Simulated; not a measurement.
TiSi$_{2}$: geometry relaxation (part 2 of 2)

The same run, continued: TiSi$_{2}$ (Cmcm, 6 atoms in the cell); DFT PBE, scalar-relativistic, plane waves, PAW, no spin polarisation; cutoff 420 eV, 12×12×10 k-mesh, Gaussian smearing of 0.1 eV. The structure comes from a database or a generator, so it may or may not be a known phase.

Geometry of the input (Å; fractional positions):
```
1.7651  -6.7593  0.0000
1.7651  6.7593  0.0000
0.0000  0.0000  3.5652
Ti 0.8969  0.1031  0.7500
Ti 0.1031  0.8969  0.2500
Si 0.5583  0.4417  0.7500
Si 0.4417  0.5583  0.2500
Si 0.2497  0.7503  0.7500
Si 0.7503  0.2497  0.2500
```

### Output, continued
```
SCF iter   1: F=—  HF=-7545.969966 eV  |F-HF|=—  |Δ(HF+E_count)|=         —  Δρ=8.86e-5  dr2=1.48e-7  ethr=5.36e-8  ⟨swp⟩=3.3  Hψ=50057  notcnv=0
preconditioner: auto → Kerker (q_TF=auto, 2.401 Å⁻¹)  [metal: Δε(μ)=0.011 eV  Ē_g=6.397 eV  σ=0.100 eV  W_gap=0.06  n_scr=18 (ndim 8)  ℏωp=19.6 eV  f_vac=0.000  D(μ)=1.65/eV (n_scr^D=10)]
SCF iter   2: F=—  HF=-7545.970087 eV  |F-HF|=—  |Δ(HF+E_count)|=   1.21e-4  Δρ=4.49e-5  dr2=3.81e-8  ethr=3.69e-10  ⟨swp⟩=2.0  Hψ=10812  notcnv=0
SCF iter   3: F=—  HF=-7545.970092 eV  |F-HF|=—  |Δ(HF+E_count)|=   4.40e-6  Δρ=1.40e-6  dr2=5.68e-10  ethr=9.52e-11  ⟨swp⟩=1.0  Hψ=6708  notcnv=0
iter 4 did not close the SCF: its close was put off for the readings that it lacked (scf_convergence_deferred on its scf_iter line)
SCF iter   4: F=-7545.970092 eV  HF=-7545.970092 eV  |F-HF|=3.82e-11  |Δ(HF+E_count)|=   2.62e-9  Δρ=3.37e-7  dr2=3.12e-11  ethr=1.42e-12  ⟨swp⟩=2.1  Hψ=8516  notcnv=0
iter 5 did not close the SCF: its close was put off for the readings that it lacked (scf_convergence_deferred on its scf_iter line)
SCF iter   5: F=-7545.970092 eV  HF=-7545.970092 eV  |F-HF|=9.09e-13  |Δ(HF+E_count)|=  3.73e-11  Δρ=1.61e-7  dr2=1.02e-11  ethr=1.00e-12  ⟨swp⟩=1.0  Hψ=6708  notcnv=0
iter 6 did not close the SCF: its close was put off for the readings that it lacked (scf_convergence_deferred on its scf_iter line)
SCF iter   6: F=-7545.970092 eV  HF=-7545.970092 eV  |F-HF|=9.09e-13  |Δ(HF+E_count)|=  4.55e-12  Δρ=1.56e-8  dr2=3.16e-13  ethr=1.00e-12  ⟨swp⟩=1.0  Hψ=6708  notcnv=0
iter 7 did not close the SCF: its close was put off for the readings that it lacked (scf_convergence_deferred on its scf_iter line)
SCF iter   7: F=-7545.970092 eV  HF=-7545.970092 eV  |F-HF|=9.09e-13  |Δ(HF+E_count)|=  9.09e-13  Δρ=3.20e-9  dr2=1.12e-14  ethr=1.00e-12  ⟨swp⟩=1.0  Hψ=6708  notcnv=0
SCF iter   8: F=-7545.970092 eV  HF=-7545.970092 eV  |F-HF|=9.09e-13  |Δ(HF+E_count)|=    0.00e0  Δρ=8.26e-10  dr2=9.69e-16  ethr=1.00e-12  ⟨swp⟩=1.0  Hψ=14482  notcnv=0
SCF 6 converged in 8 iterations: F = -7545.970092 eV  dr2 = 9.69e-16
relax step   6: F+E_penalty+E_count = -7545.97009152 eV  Δ(F+E_penalty+E_count) = -1.647e-4 eV  max|allowed force component| = 5.834e-4 eV/Å  Δτ_max = 0.0000 Å  P = +0.001 GPa  Ω = 86.083 Å³  stress off target by 7.58e-3 GPa  SCF on the basis re-selected at this cell (its energy is not comparable with the rows above)  (8 SCF iters)
```

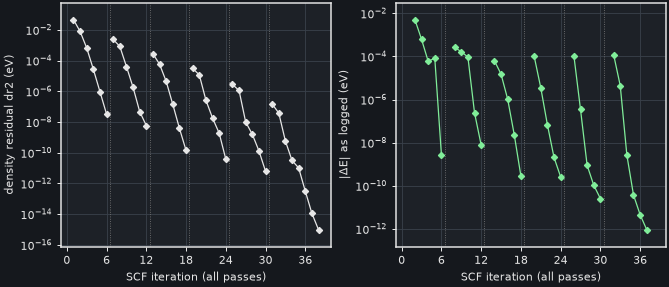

**Figure 1.** Convergence of the self-consistent field: density residual dr2 and size of the energy change against the SCF iteration. The dotted lines part the SCF passes of the relaxation: geometry steps, rejected trials and re-solves on a re-selected basis. The 6 passes take 6 to 8 iterations each, 38 in all.

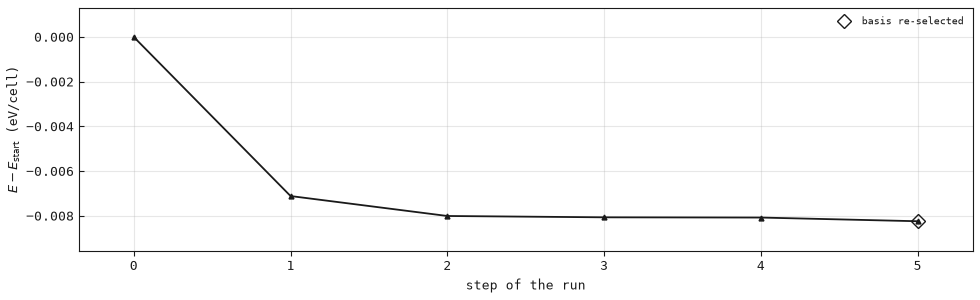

**Figure 2.** Progress of the relaxation, step by step (the first geometry is step 0 here and step 1 in the log).

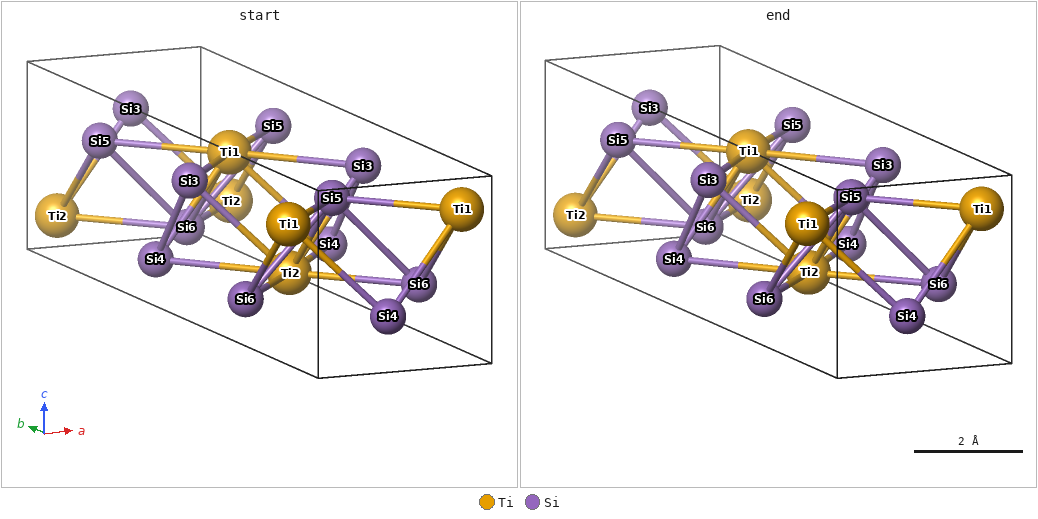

**Figure 3.** Before (left) and after (right) the relaxation, at one scale (ball-and-stick view of the cell 2 times as large as that of the calculation, set on its symmetry axes, seen slightly off an axis). The energy falls by 8.1 meV per cell of the calculation in 4 geometry steps. The largest force component goes from 0.19 to 0.00058 eV/Å. The pressure goes from 1.85 to 0.00 GPa. The largest moves relative to the cell, 0.013 Å, are those of Si3 and Si4. Ti stays in place. The volume changes by +1.2 %, with a 3.530 → 3.548 Å (+0.5 %), b 13.519 → 13.558 Å (+0.3 %), c 3.565 → 3.579 Å (+0.4 %). Distances before and after: Si3–Si4 2.379 → 2.404 Å, Ti1–Si3 2.806 → 2.827 Å, Si5–Si6 2.509 → 2.520 Å, Ti1–Si6 2.665 → 2.675 Å. The space group stays Cmcm (No. 63). A last SCF at the same geometry on a re-selected plane-wave basis shifts the energy by −0.2 meV per cell of the calculation. (Atoms are counted from 1 in the order of the input.)

```
basis re-selected at this cell: Δ(F+E_penalty+E_count) = -1.647e-4 eV, ΔP = +0.002 GPa vs the last step (what re-selecting the basis moved, of the pressure what is left beyond the Pulay correction that the steps carried, after the strain that the cell walked since its last selection, with what the two solves' SCF thresholds leave and, on support functions, any second-order correction that the steps lacked; it is no measure of the basis error at this ecutwfc). This SCF's stress stands 7.58e-3 GPa from its target on what of the cell is left free (relax.cell.stress_tol is 5.00e-2 GPa) and its largest allowed force component is 5.83e-4 eV/Å (relax.f_tol is 1.00e-2 eV/Å): within both
SCF converged after 8 iterations
Free energy (F): -7545.970092 eV
Harris-Foulkes:  -7545.970092 eV  (|F-HF|=9.09e-13)
Internal energy: -7545.961843 eV  (E = F + TS)
E sigma→0 (E₀):  -7545.965967 eV
Entropy (-TS):   -0.008249 eV (-1.375 meV/atom)
Fermi energy:    12.789380 eV
--- Per-component energies (eV) ---
  E_band       = -230.129050
  E_kinetic    = 718.903735
  E_local      = -2080.479320  (includes V_loc(G=0)·N_el)
  E_nonlocal   = 118.417898
  E_hartree    = 903.238265
  E_xc         = -422.751705
  E_vxc        = -440.552736  (∫ρ·V_xc dr)
  E_paw        = -4146.862715  (= ΣΔE_a)
  E_vpaw       = -352.895443  (= ΣTr[D̂ρ^β])
  E_aug_tail   = 0.000285  (compensation charges beyond the density's cutoff)
  E_ewald      = -2636.428286
  E_smearing   = -0.008249  (= −TS)
  E_closure    = 0.000000  (closes the sum)
  Σ components = -7545.970092   (vs F -7545.970092, Δ=0.00e0)
--- Forces (eV/Å), atoms counted from 1 ---
  atom   1  Ti     0.00000000    -0.00006136    -0.00000000
  atom   2  Ti    -0.00000000     0.00006136     0.00000000
  atom   3  Si    -0.00000000     0.00058336     0.00000000
  atom   4  Si     0.00000000    -0.00058336    -0.00000000
  atom   5  Si     0.00000000    -0.00021526    -0.00000000
  atom   6  Si    -0.00000000     0.00021526     0.00000000
  max |Σ_I F_I| component: 4.16e-17 eV/Å
--- Stress (GPa, compression-positive) ---
        0.007583      -0.000000       0.000000
       -0.000000      -0.005005       0.000000
        0.000000       0.000000      -0.000356
  P = ⅓ Tr σ = 0.0007 GPa (0.007 kbar)
--- Band table (eV; the first three rows and the last of 258) ---
  k-point 0: bands = ["-44.0345", "-44.0256", "-20.3859", "-20.3497", "-20.3423", "-20.3373", "-20.3170", "-20.3018", "-0.2192", "2.0088", "4.2670", "9.4045", "9.7215", "9.8702", "10.2800", "10.2852", "10.6639", "10.7268", "10.7489", "13.2472", "13.4850", "13.5884", "13.6712", "14.1017", "14.1831", "14.8552"]
  k-point 1: bands = ["-44.0340", "-44.0255", "-20.3844", "-20.3491", "-20.3489", "-20.3371", "-20.3222", "-20.3015", "-0.1015", "2.1085", "4.3729", "8.2542", "9.2658", "9.9362", "10.2557", "10.6834", "10.6949", "10.7358", "11.1258", "13.0012", "13.3073", "13.5028", "13.8524", "14.5029", "14.5032", "14.8798"]
  k-point 2: bands = ["-44.0325", "-44.0253", "-20.3821", "-20.3655", "-20.3466", "-20.3366", "-20.3339", "-20.3027", "0.2486", "2.4066", "4.6500", "6.8352", "8.0297", "9.9841", "10.1150", "10.6884", "10.8223", "10.9121", "11.9035", "12.5665", "13.0605", "13.2274", "14.2752", "14.3516", "14.9011", "15.0067"]
  k-point 257: bands = ["-44.0266", "-44.0266", "-20.4043", "-20.4043", "-20.3380", "-20.3380", "-20.3228", "-20.3228", "2.9691", "2.9691", "3.6066", "3.6066", "9.2282", "9.2282", "9.4633", "9.4633", "10.7520", "10.7520", "11.9217", "11.9217", "13.2465", "13.2465", "14.4378", "14.4378", "15.1843", "15.1843"]
--- Relaxed structure (5 steps of the walk, 5 accepted, 1 SCFs on fresh bases) ---
  F+E_penalty+E_count = -7545.97009152 eV   max|allowed force component| = 5.834e-4 eV/Å   (the final SCF, on the basis selected at the relaxed cell)
  cell:  # Å, volume = 86.0827 Å³
    - [1.7742224735789491, -6.779001816533529, -8.748179548931438e-19]
    - [1.7742224735789491, 6.779001816533529, -8.748179548931422e-19]
    - [-1.7669646210135076e-18, 3.903018484309677e-34, 3.578589135652967]
  atoms:
    - { symbol: Ti, position: [0.8968760999947554, 0.10312390000524485, 0.7500000000000001] }
    - { symbol: Ti, position: [0.10312390000524485, 0.8968760999947554, 0.25] }
    - { symbol: Si, position: [0.5592313083762397, 0.44076869162376026, 0.7500000000000001] }
    - { symbol: Si, position: [0.44076869162376026, 0.5592313083762397, 0.25] }
    - { symbol: Si, position: [0.24977283477344336, 0.7502271652265566, 0.7500000000000001] }
    - { symbol: Si, position: [0.7502271652265566, 0.24977283477344336, 0.25] }
```

### Trajectory as extended XYZ (Å, eV, eV/Å), 6 frames, from step=1 to step=6
```
6
Lattice="1.7651 -6.7593 0.0000 1.7651 6.7593 0.0000 0.0000 0.0000 3.5652" Properties=species:S:1:pos:R:3:forces:R:3 step=1 energy=-7545.96185 pressure_GPa=1.85
Ti    1.7651   -5.3653    2.6739    0.0000  -0.0120   0.0000
Ti    1.7651    5.3653    0.8913    0.0000   0.0120   0.0000
Si    1.7651   -0.7875    2.6739    0.0000  -0.1873   0.0000
Si    1.7651    0.7875    0.8913    0.0000   0.1873   0.0000
Si    1.7651    3.3839    2.6739    0.0000  -0.0009   0.0000
Si    1.7651   -3.3839    0.8913    0.0000   0.0009   0.0000
6
Lattice="1.7736 -6.7859 0.0000 1.7736 6.7859 0.0000 0.0000 0.0000 3.5751" Properties=species:S:1:pos:R:3:forces:R:3 step=2 energy=-7545.96897 pressure_GPa=0.19
Ti    1.7736   -5.3852    2.6813    0.0000  -0.0024   0.0000
Ti    1.7736    5.3852    0.8938    0.0000   0.0024   0.0000
Si    1.7736   -0.7950    2.6813    0.0000  -0.1007   0.0000
Si    1.7736    0.7950    0.8938    0.0000   0.1007   0.0000
Si    1.7736    3.3963    2.6813    0.0000  -0.0020   0.0000
Si    1.7736   -3.3963    0.8938    0.0000   0.0020   0.0000
6
Lattice="1.7737 -6.7771 0.0000 1.7737 6.7771 0.0000 0.0000 0.0000 3.5812" Properties=species:S:1:pos:R:3:forces:R:3 step=3 energy=-7545.96986 pressure_GPa=-0.02
Ti    1.7737   -5.3791    2.6859    0.0000  -0.0056   0.0000
Ti    1.7737    5.3791    0.8953    0.0000   0.0056   0.0000
Si    1.7737   -0.8012    2.6859    0.0000  -0.0171   0.0000
Si    1.7737    0.8012    0.8953    0.0000   0.0171   0.0000
Si    1.7737    3.3924    2.6859    0.0000  -0.0030   0.0000
Si    1.7737   -3.3924    0.8953    0.0000   0.0030   0.0000
6
Lattice="1.7749 -6.7781 0.0000 1.7749 6.7781 0.0000 0.0000 0.0000 3.5779" Properties=species:S:1:pos:R:3:forces:R:3 step=4 energy=-7545.96992 pressure_GPa=-0.02
Ti    1.7749   -5.3803    2.6834    0.0000   0.0005   0.0000
Ti    1.7749    5.3803    0.8945    0.0000  -0.0005   0.0000
Si    1.7749   -0.8033    2.6834    0.0000   0.0012   0.0000
Si    1.7749    0.8033    0.8945    0.0000  -0.0012   0.0000
Si    1.7749    3.3919    2.6834    0.0000   0.0005   0.0000
Si    1.7749   -3.3919    0.8945    0.0000  -0.0005   0.0000
6
Lattice="1.7742 -6.7790 0.0000 1.7742 6.7790 0.0000 0.0000 0.0000 3.5786" Properties=species:S:1:pos:R:3:forces:R:3 step=5 energy=-7545.96993 pressure_GPa=-0.00
Ti    1.7742   -5.3808    2.6839    0.0000  -0.0001   0.0000
Ti    1.7742    5.3808    0.8946    0.0000   0.0001   0.0000
Si    1.7742   -0.8031    2.6839    0.0000   0.0005   0.0000
Si    1.7742    0.8031    0.8946    0.0000  -0.0005   0.0000
Si    1.7742    3.3926    2.6839    0.0000  -0.0002   0.0000
Si    1.7742   -3.3926    0.8946    0.0000   0.0002   0.0000
6
Lattice="1.7742 -6.7790 0.0000 1.7742 6.7790 0.0000 0.0000 0.0000 3.5786" Properties=species:S:1:pos:R:3:forces:R:3 step=6 energy=-7545.97009 pressure_GPa=0.00
Ti    1.7742   -5.3808    2.6839    0.0000  -0.0001   0.0000
Ti    1.7742    5.3808    0.8946    0.0000   0.0001   0.0000
Si    1.7742   -0.8031    2.6839    0.0000   0.0006   0.0000
Si    1.7742    0.8031    0.8946    0.0000  -0.0006   0.0000
Si    1.7742    3.3926    2.6839    0.0000  -0.0002   0.0000
Si    1.7742   -3.3926    0.8946    0.0000   0.0002   0.0000
```

Cost: a run of the PBE cell relaxation behind this (6 atoms in its input) needed 2.7 min of wall time on one thread of Arm Neoverse V2, with a peak memory of 0.72 GiB. Command: `dft run input.yaml --threads 1 --pin off --max-ram 2560MiB --backend cpu --events-out ev --progress --plain --runs-dir out`. The host was shared, so the time is rough. The program was a development build.
